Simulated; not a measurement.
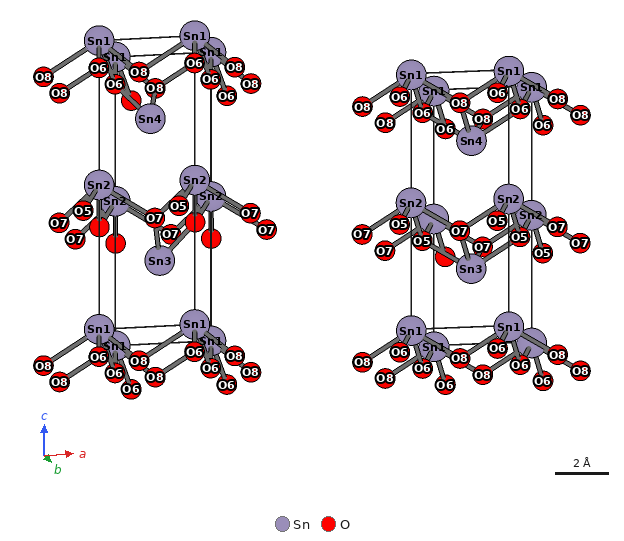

Two geometries of crystalline SnO (set up in Cmc2_1) (coarse preliminary run), drawn at one scale. One is the start of a relaxation, the other its converged end. Style: ball-and-stick. Shown: the cell of the calculation, from a free direction.

Computed with an electronic-structure code, DFT r2SCAN, scalar-relativistic, plane waves, PAW. Set-up: plane-wave cutoff 500 eV; k-point mesh 6 × 6 × 2; occupations gaussian; smearing width 0.1 eV; no spin polarisation; cell and atoms relaxed; force threshold 0.05 eV/Å; at most 80 steps.

**Which one is relaxed?**

The right one is the relaxed one. The largest moves relative to the cell, 0.38 Å, are those of O5, O6, O7 and O8. O6 goes along [−1 −1 0]. Largest moves by element: O 0.38 Å, Sn 0.34 Å. The volume changes by −10.2 %, with a = b 3.799 → 3.807 Å (+0.2 %), c 11.120 → 9.848 Å (−11.4 %), γ 97.7° → 90.0°. Among the contacts that change: O5–O7 1.800 → 2.691 Å, Sn3–O5 2.765 → 2.223 Å, Sn1–O6 2.527 → 2.223 Å, Sn3–O5 (another image) 1.992 → 2.223 Å. New near contacts form: Sn3–O5 (2.77 → 2.22 Å), Sn3–O7 (2.77 → 2.22 Å), Sn4–O6 (2.77 → 2.22 Å), Sn4–O8 (2.77 → 2.22 Å). Bond angles that change, for instance: Sn1–O6–Sn4 127.7° → 105.5°, O5–Sn2–O5 108.3° → 117.8°, Sn1–O6–Sn1 108.3° → 117.8°. Within 0.06 Å the space group is Cmc2_1 at the start and P4/nmm at the end; at a tighter tolerance it can be lower. Over 5 accepted moves (6 points after the start) the energy falls by 8.265 eV per cell of the calculation. The largest force component goes from 9.4 to 0.015 eV/Å. The pressure goes from 7.11 to 0.04 GPa. The SCF was repeated once at an unchanged geometry on a basis and grid sized afresh for the cell, which shifted the energy by 4.2 meV per cell of the calculation at most.

Limits of the set-up: without a dispersion correction the spacing of layers or molecules that only dispersion holds together is unreliable.

Cost: a run of the r2SCAN cell relaxation behind this (8 atoms in its input) took 5.7 min on 2 threads of Intel Xeon at 2.5 GHz (Skylake/Cascade Lake), with a peak memory of 0.79 GiB. Launch command: `dft run input.yaml --threads 2 --pin off --max-ram 5120MiB --backend cpu --events-out ev --progress --plain --runs-dir out`. The host was shared, and the program was a development build.
